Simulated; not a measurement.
# Geometry relaxation of Hf6AgSi4 (part 1 of 3)

Hf6AgSi4 (slab, 11 atoms in the cell), computed with DFT PBE, scalar-relativistic, plane waves, PAW, no spin polarisation.

The structure derives from a Materials Project entry. The input holds or restrains some coordinates. It belongs to a series of runs on one base structure; here: Ag put at a top Hf site. Figures and captions count atoms from 1; the log counts them from 0 in places.

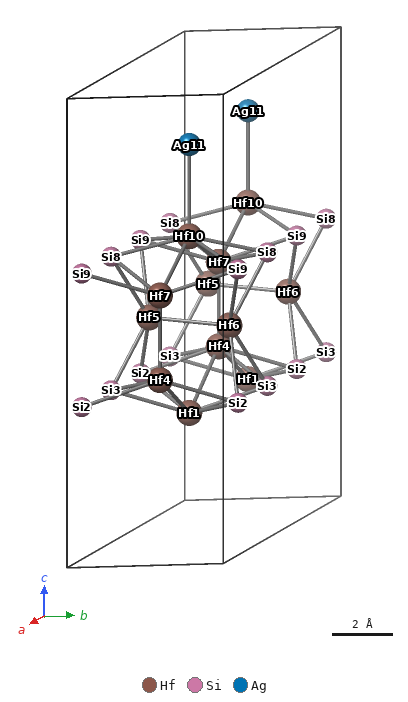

Figure 1. The structure as given in the input (ball-and-stick view of the 2 × 1 repeat of the cell, with the vacuum cut short, seen slightly off an axis; atoms are numbered from 1 in the order of the input).

Summary

| quantity | value |
| --- | --- |
| outcome | converged under the restraints of the input |
| electrons treated | 191 |
| free energy | −104461.7258 eV |
| work function, top face | 4.45 eV |
| work function, bottom face | 2.81 eV |
| Fermi energy | 3.176 eV |
| gap on the k-point mesh | none (metallic) |
| final volume | 613.82 Å³ |
| work function (upper face) | 4.45 eV |
| largest force (length of the vector) at the end, held atoms and coordinates included | 1.302 eV/Å |
| hardware | 1 thread of Arm Neoverse V1, 24 GiB of memory available, shared host |
| wall time | 30 min |
| peak memory | 1.5 GiB |

Notes

Warnings of the run: the exchange-correlation potential is rough where the density is thin. Spin–orbit coupling is left out, which matters for Hf.

Input file
```yaml
crystal:
  lattice:
    - [5.1931501922, 0.0, 0.0]
    - [-2.5965750961, 4.6554195877, 0.0]
    - [0.0, 0.0, 25.3891470397]
  atoms:
    - { symbol: Hf, position: [0.25, 0.5, 0.3347887184] }
    - { symbol: Si, position: [0.75, 0.0, 0.3689318003] }
    - { symbol: Si, position: [0.25, 0.0, 0.3689318003] }
    - { symbol: Hf, position: [0.75, 0.5, 0.4030748822] }
    - { symbol: Hf, position: [0.0916089629, 0.1837554848, 0.460471695] }
    - { symbol: Hf, position: [0.4083910371, 0.8162445152, 0.460471695] }
    - { symbol: Hf, position: [0.75, 0.5, 0.5192569913] }
    - { symbol: Si, position: [0.25, 0.0, 0.5523715908] }
    - { symbol: Si, position: [0.75, 0.0, 0.5523258761] }
    - { symbol: Hf, position: [0.25, 0.5, 0.5774684516] }
    - { symbol: Ag, position: [0.25, 0.5, 0.7035065574] }
basis:
  ecutwfc: 420
kpoints:
  mp_grid: { grid: [7, 6, 1] }
hamiltonian:
  xc: pbe
scf:
  occupations: { method: gaussian, width: 0.1 }
output:
  forces: true
  eigenvalues: true
  write_density: true
  write_potential: true
  elf: true
  volumetric_format: npy
relax:
  adjacent_minimum: "off"
  f_tol: 0.03
  max_steps: 70
  constraints: [{ sites: [0, 1, 2, 3] }]
efield:
  axis: 3
  dipole_correction: true
  ramp_width: 0.04
```

Command:
```bash
dft run input.yaml --threads 1 --pin off --max-ram 2560MiB --backend cpu --events-out ev --progress --plain --runs-dir out
```

What the program printed
```
Engine: dft, aarch64-unknown-linux-gnu
Pseudopotentials: kind: paw
Pseudopotential: Hf, paw, valence charge 26, recommended cutoff 420 eV (normal), Hf.paw
Pseudopotential: Si, paw, valence charge 4, recommended cutoff 420 eV (normal), Si.paw
Pseudopotential: Ag, paw, valence charge 19, recommended cutoff 420 eV (normal), Ag.paw
Functional definition: PBE
  parameter kappa = 0.804
  parameter beta = 0.06672455060314922
  exchange = pbe_x(kappa = kappa, mu = beta*pi^2/3)
  correlation = pbe_c(beta = beta)
Crystal: 11 atoms, lattice volume = 613.815 Å³
Basis set: ecut = 420 eV, 11951 PW (Γ), exchange–correlation on 72×72×360 points (8 copies of the dense FFT grid, shifted against one another)
Bands: 115, of which v1, the nominal top of the filled ones, is band 96 counted from 1 (95 counted from 0)
Symmetry: 2 space group operations
Space group: P2 (ITA 3), of the structure as read, at distance tolerance 8.5e-5 Å
k-points: 22 of 42
Non-local potential: Hf, projectors of the file, l = 0: 3, l = 1: 2, l = 2: 2, l = 3: 3
Non-local potential: Si, projectors of the file, l = 0: 2, l = 1: 2, l = 2: 2
Non-local potential: Ag, projectors of the file, l = 0: 3, l = 1: 2, l = 2: 2, l = 3: 1
PAW form: soft (Blöchl's): semilocal exchange-correlation on the pseudo side does not see the compensation charge
PAW one-centre angular grid: Hf, 590 points (default); XC on 64 Gauss nodes
PAW one-centre angular grid: Si, 110 points (default); XC on 64 Gauss nodes
PAW one-centre angular grid: Ag, 590 points (default); XC on 64 Gauss nodes
Initial density: superposition of atomic densities (neutral atoms: chi_scale 0, normalization atom), corrected by the library's trained network
Initial wavefunctions: pseudopotential atomic-orbital guess
Functional: x = pbe(κ = 0.804, μ = 0.2195149727645171), c = pbe(β = 0.06672455060314922)
SCF iter   1: F=—  HF=-104461.409219 eV  |F-HF|=—  |Δ(HF+E_count)|=         —  Δρ=3.93e-3  dr2=5.34e-1  ethr=1.77e-3  p=-0.111 e·Å  D=-3.27e-2 V/Å  ΔV_dip=0.83 eV  dr2_dipole=1.83e-2  V_vac-E_F(+/−)=4.14/3.31 eV  ⟨swp⟩=7.1  Hψ=9356  notcnv=0  defer=7
efield: sawtooth ramp at fractional position 0.9991 (placed from the atoms, in the widest stretch of the axis that holds none; the zero of the levels goes with the place), width 0.0400; the density the first Hamiltonian is built on has a dipole p = -0.111 e·Å; the dipole correction subtracts the counter field D = -3.27e-2 V/Å, which shifts the + side's vacuum level by +0.83 eV against the − side's; the planar-averaged density in the ramp window peaks in size at 1.3e-5 e/Å³
preconditioner: auto → LDOS  [metal: Δε(μ)=0.028 eV  Ē_g=10.748 eV  σ=0.100 eV  W_gap=0.16  n_scr=108 (ndim 8)  ℏωp=17.4 eV  f_vac=0.586  D(μ)=10.81/eV (n_scr^D=68)  β→1.0]
SCF iter   2: F=—  HF=-104461.364692 eV  |F-HF|=—  |Δ(HF+E_count)|=   4.45e-2  Δρ=2.23e-3  dr2=9.55e-2  ethr=2.79e-4  p=-0.209 e·Å  D=-6.15e-2 V/Å  ΔV_dip=1.56 eV  dr2_dipole=2.75e-2  V_vac-E_F(+/−)=4.37/2.80 eV  ⟨swp⟩=2.0  Hψ=3566  notcnv=0  defer=260
SCF iter   3: F=—  HF=-104461.359726 eV  |F-HF|=—  |Δ(HF+E_count)|=   4.97e-3  Δρ=1.23e-3  dr2=2.11e-2  ethr=5.00e-5  p=-0.203 e·Å  D=-5.97e-2 V/Å  ΔV_dip=1.52 eV  dr2_dipole=1.31e-3  V_vac-E_F(+/−)=4.37/2.85 eV  ⟨swp⟩=2.0  Hψ=4377  notcnv=0  defer=260
SCF iter   4: F=—  HF=-104461.356876 eV  |F-HF|=—  |Δ(HF+E_count)|=   2.85e-3  Δρ=4.33e-4  dr2=3.55e-3  ethr=1.10e-5  p=-0.211 e·Å  D=-6.22e-2 V/Å  ΔV_dip=1.58 eV  dr2_dipole=4.16e-5  V_vac-E_F(+/−)=4.41/2.83 eV  ⟨swp⟩=2.0  Hψ=4463  notcnv=0  defer=253
SCF iter   5: F=—  HF=-104461.356459 eV  |F-HF|=—  |Δ(HF+E_count)|=   4.18e-4  Δρ=1.54e-4  dr2=3.06e-4  ethr=1.86e-6  p=-0.216 e·Å  D=-6.37e-2 V/Å  ΔV_dip=1.62 eV  dr2_dipole=1.07e-5  V_vac-E_F(+/−)=4.42/2.81 eV  ⟨swp⟩=2.0  Hψ=4869  notcnv=0  defer=258
SCF iter   6: F=—  HF=-104461.356460 eV  |F-HF|=—  |Δ(HF+E_count)|=   1.36e-6  Δρ=6.56e-5  dr2=7.53e-5  ethr=1.60e-7  p=-0.218 e·Å  D=-6.41e-2 V/Å  ΔV_dip=1.63 eV  dr2_dipole=7.43e-6  V_vac-E_F(+/−)=4.43/2.80 eV  ⟨swp⟩=2.0  Hψ=2709  notcnv=0  defer=258
SCF iter   7: F=-104461.356451 eV  HF=-104461.356465 eV  |F-HF|=1.36e-5  |Δ(HF+E_count)|=   4.81e-6  Δρ=2.42e-5  dr2=1.47e-5  ethr=1.18e-8  p=-0.218 e·Å  D=-6.44e-2 V/Å  ΔV_dip=1.63 eV  dr2_dipole=1.82e-6  V_vac-E_F(+/−)=4.44/2.81 eV  ⟨swp⟩=23.7  Hψ=31987  notcnv=0
SCF 1 converged in 7 iterations: F = -104461.356451 eV  dr2 = 1.47e-5
  greatest PAW one-centre occupation: 1.000 electrons in one spin orbital (limit 2), on the Ag atom at site 10 (counted from 0), in its partial waves of l = 0
relax step   1: F+E_penalty+E_count = -104461.35645136 eV  Δ(F+E_penalty+E_count) = +0.000e0 eV  max|allowed force component| = 1.618e0 eV/Å  Δτ_max = 0.0000 Å  (7 SCF iters, dr2 threshold 2.25e-5 eV, accepted)
Initial density: handed on by an earlier stage of this run
Initial wavefunctions: those handed on with the density
iter 1 solved again at ethr=9.16e-4 eV; its pass at ethr=3.10e-3 eV (dr2=1.75e0 eV) is discarded
SCF iter   1: F=—  HF=-104461.631476 eV  |F-HF|=—  |Δ(HF+E_count)|=         —  Δρ=6.23e-3  dr2=1.61e0  ethr=9.16e-4  p=-0.218 e·Å  D=-6.44e-2 V/Å  ΔV_dip=1.63 eV  dr2_dipole=1.26e-1  V_vac-E_F(+/−)=4.39/2.75 eV  ⟨swp⟩=1.0  Hψ=7464  notcnv=0  defer=249
efield: sawtooth ramp at fractional position 0.9991 (handed on by an earlier solve), width 0.0400; the density the first Hamiltonian is built on has a dipole p = -0.218 e·Å; the dipole correction subtracts the counter field D = -6.44e-2 V/Å, which shifts the + side's vacuum level by +1.63 eV against the − side's; the planar-averaged density in the ramp window peaks in size at 3.5e-7 e/Å³
preconditioner: auto → LDOS  [metal: Δε(μ)=0.047 eV  Ē_g=10.731 eV  σ=0.100 eV  W_gap=0.26  n_scr=108 (ndim 8)  ℏωp=17.4 eV  f_vac=0.584  D(μ)=7.92/eV (n_scr^D=42)  β→1.0]
SCF iter   2: F=—  HF=-104461.553554 eV  |F-HF|=—  |Δ(HF+E_count)|=   7.79e-2  Δρ=2.44e-3  dr2=1.46e-1  ethr=8.44e-4  p=-0.229 e·Å  D=-6.75e-2 V/Å  ΔV_dip=1.71 eV  dr2_dipole=4.00e-4  V_vac-E_F(+/−)=4.52/2.80 eV  ⟨swp⟩=2.6  Hψ=2692  notcnv=0  defer=249
SCF iter   3: F=—  HF=-104461.542562 eV  |F-HF|=—  |Δ(HF+E_count)|=   1.10e-2  Δρ=1.26e-3  dr2=2.77e-2  ethr=7.63e-5  p=-0.221 e·Å  D=-6.51e-2 V/Å  ΔV_dip=1.65 eV  dr2_dipole=3.58e-4  V_vac-E_F(+/−)=4.47/2.82 eV  ⟨swp⟩=2.1  Hψ=5107  notcnv=0  defer=252
SCF iter   4: F=—  HF=-104461.538532 eV  |F-HF|=—  |Δ(HF+E_count)|=   4.03e-3  Δρ=3.19e-4  dr2=1.81e-3  ethr=1.45e-5  p=-0.221 e·Å  D=-6.52e-2 V/Å  ΔV_dip=1.66 eV  dr2_dipole=4.94e-5  V_vac-E_F(+/−)=4.47/2.81 eV  ⟨swp⟩=2.0  Hψ=4292  notcnv=0  defer=252
SCF iter   5: F=—  HF=-104461.538459 eV  |F-HF|=—  |Δ(HF+E_count)|=   7.28e-5  Δρ=1.46e-4  dr2=2.90e-4  ethr=9.48e-7  p=-0.221 e·Å  D=-6.52e-2 V/Å  ΔV_dip=1.66 eV  dr2_dipole=2.42e-5  V_vac-E_F(+/−)=4.47/2.81 eV  ⟨swp⟩=2.4  Hψ=3648  notcnv=0  defer=252
SCF iter   6: F=-104461.538475 eV  HF=-104461.538483 eV  |F-HF|=8.11e-6  |Δ(HF+E_count)|=   2.36e-5  Δρ=5.09e-5  dr2=2.65e-5  ethr=5.24e-8  p=-0.221 e·Å  D=-6.51e-2 V/Å  ΔV_dip=1.65 eV  dr2_dipole=4.15e-8  V_vac-E_F(+/−)=4.46/2.81 eV  ⟨swp⟩=22.4  Hψ=30648  notcnv=0
SCF 2 converged in 6 iterations: F = -104461.538475 eV  dr2 = 2.65e-5
relax step   2: F+E_penalty+E_count = -104461.53847488 eV  Δ(F+E_penalty+E_count) = -1.820e-1 eV  max|allowed force component| = 8.114e-1 eV/Å  Δτ_max = 0.1945 Å  (6 SCF iters, dr2 threshold 1.00e-4 eV, accepted)
iter 1 solved again at ethr=1.23e-4 eV; its pass at ethr=3.10e-3 eV (dr2=2.35e-1 eV) is discarded
SCF iter   1: F=—  HF=-104461.748600 eV  |F-HF|=—  |Δ(HF+E_count)|=         —  Δρ=4.68e-3  dr2=2.41e-1  ethr=1.23e-4  p=-0.221 e·Å  D=-6.51e-2 V/Å  ΔV_dip=1.65 eV  dr2_dipole=3.08e-4  V_vac-E_F(+/−)=4.44/2.79 eV  ⟨swp⟩=1.9  Hψ=7350  notcnv=0  defer=249
efield: sawtooth ramp at fractional position 0.9991 (handed on by an earlier solve), width 0.0400; the density the first Hamiltonian is built on has a dipole p = -0.221 e·Å; the dipole correction subtracts the counter field D = -6.51e-2 V/Å, which shifts the + side's vacuum level by +1.65 eV against the − side's; the planar-averaged density in the ramp window peaks in size at 4.9e-7 e/Å³
preconditioner: auto → LDOS  [metal: Δε(μ)=0.025 eV  Ē_g=10.752 eV  σ=0.100 eV  W_gap=0.14  n_scr=108 (ndim 8)  ℏωp=17.4 eV  f_vac=0.584  D(μ)=9.89/eV (n_scr^D=66)  β→1.0]
SCF iter   2: F=—  HF=-104461.764806 eV  |F-HF|=—  |Δ(HF+E_count)|=   1.62e-2  Δρ=5.50e-3  dr2=2.98e-1  ethr=1.23e-4  p=-0.198 e·Å  D=-5.85e-2 V/Å  ΔV_dip=1.48 eV  dr2_dipole=2.04e-2  V_vac-E_F(+/−)=4.30/2.82 eV  ⟨swp⟩=3.0  Hψ=4950  notcnv=0  defer=249
SCF iter   3: F=—  HF=-104461.709328 eV  |F-HF|=—  |Δ(HF+E_count)|=   5.55e-2  Δρ=6.37e-4  dr2=8.05e-3  ethr=1.23e-4  p=-0.213 e·Å  D=-6.28e-2 V/Å  ΔV_dip=1.60 eV  dr2_dipole=1.46e-3  V_vac-E_F(+/−)=4.41/2.81 eV  ⟨swp⟩=2.0  Hψ=5163  notcnv=0  defer=253
SCF iter   4: F=—  HF=-104461.709933 eV  |F-HF|=—  |Δ(HF+E_count)|=   6.05e-4  Δρ=3.74e-4  dr2=1.73e-3  ethr=4.22e-6  p=-0.219 e·Å  D=-6.44e-2 V/Å  ΔV_dip=1.64 eV  dr2_dipole=5.06e-5  V_vac-E_F(+/−)=4.45/2.81 eV  ⟨swp⟩=2.3  Hψ=2719  notcnv=0  defer=253
SCF iter   5: F=—  HF=-104461.709860 eV  |F-HF|=—  |Δ(HF+E_count)|=   7.34e-5  Δρ=1.65e-4  dr2=1.99e-4  ethr=9.08e-7  p=-0.218 e·Å  D=-6.44e-2 V/Å  ΔV_dip=1.63 eV  dr2_dipole=2.37e-6  V_vac-E_F(+/−)=4.45/2.81 eV  ⟨swp⟩=2.4  Hψ=4397  notcnv=0  defer=253
SCF iter   6: F=—  HF=-104461.709851 eV  |F-HF|=—  |Δ(HF+E_count)|=   8.53e-6  Δρ=7.15e-5  dr2=6.24e-5  ethr=1.04e-7  p=-0.219 e·Å  D=-6.46e-2 V/Å  ΔV_dip=1.64 eV  dr2_dipole=3.76e-6  V_vac-E_F(+/−)=4.45/2.81 eV  ⟨swp⟩=3.0  Hψ=4528  notcnv=0  defer=253
SCF iter   7: F=-104461.709846 eV  HF=-104461.709856 eV  |F-HF|=1.02e-5  |Δ(HF+E_count)|=   4.39e-6  Δρ=3.30e-5  dr2=1.46e-5  ethr=2.15e-8  p=-0.219 e·Å  D=-6.46e-2 V/Å  ΔV_dip=1.64 eV  dr2_dipole=6.25e-7  V_vac-E_F(+/−)=4.45/2.81 eV  ⟨swp⟩=22.4  Hψ=30952  notcnv=0
SCF 3 converged in 7 iterations: F = -104461.709846 eV  dr2 = 1.46e-5
relax step   3: F+E_penalty+E_count = -104461.70984566 eV  Δ(F+E_penalty+E_count) = -1.714e-1 eV  max|allowed force component| = 2.325e-1 eV/Å  Δτ_max = 0.1949 Å  (7 SCF iters, dr2 threshold 4.11e-5 eV, accepted)
```
